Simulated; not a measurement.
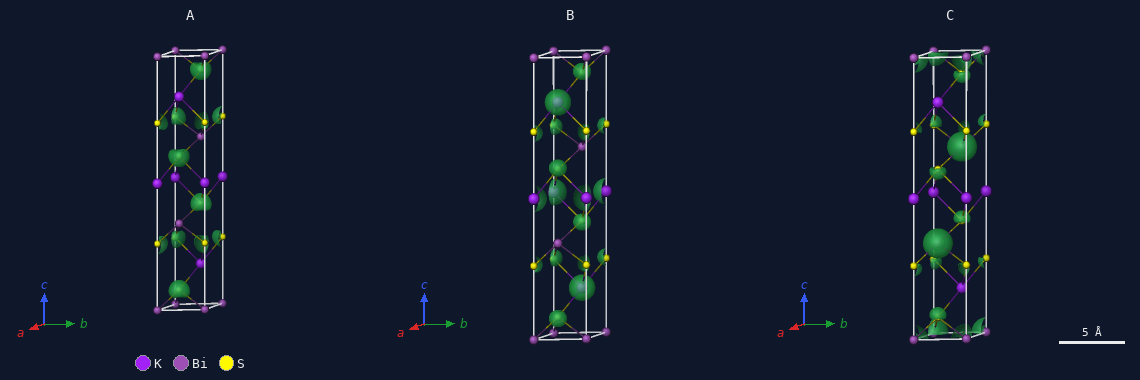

KBiS2: densities of the states in three energy windows, as isosurfaces (each at a level of its own) in the conventional cell.

Space group R-3m. Spin-orbit coupling, left out here, splits and shifts the levels of such heavy elements, by tenths of an eV up to several eV.

These are results of an electronic-structure code, DFT PBE, scalar-relativistic, plane waves, PAW, not measurements.

Core electrons are frozen (PAW), so the fields are smoothed inside the atomic spheres.

Q: The windows, about the valence-band maximum, are −13.3 to −10.8 eV, −9.9 to −7.6 eV and −3.9 to −2.6 eV. Which panel shows which?

A: Panel A: −3.9 to −2.6 eV, the lower third of the upper valence band, mainly S 3p (60 %) and Bi 6p (35 %).
Panel B: −13.3 to −10.8 eV, a separate group of bands, mainly K 3p (60 %) and S 3s (30 %).
Panel C: −9.9 to −7.6 eV, a separate group of bands, mainly Bi 6s (60 %), S 3s (30 %) and S 3p (10 %).
The characters are Löwdin shares on a minimal set of atomic orbitals.

The run took 11 s on 1 thread of Arm Neoverse V1, with other jobs on the host, peak memory 0.55 GiB.
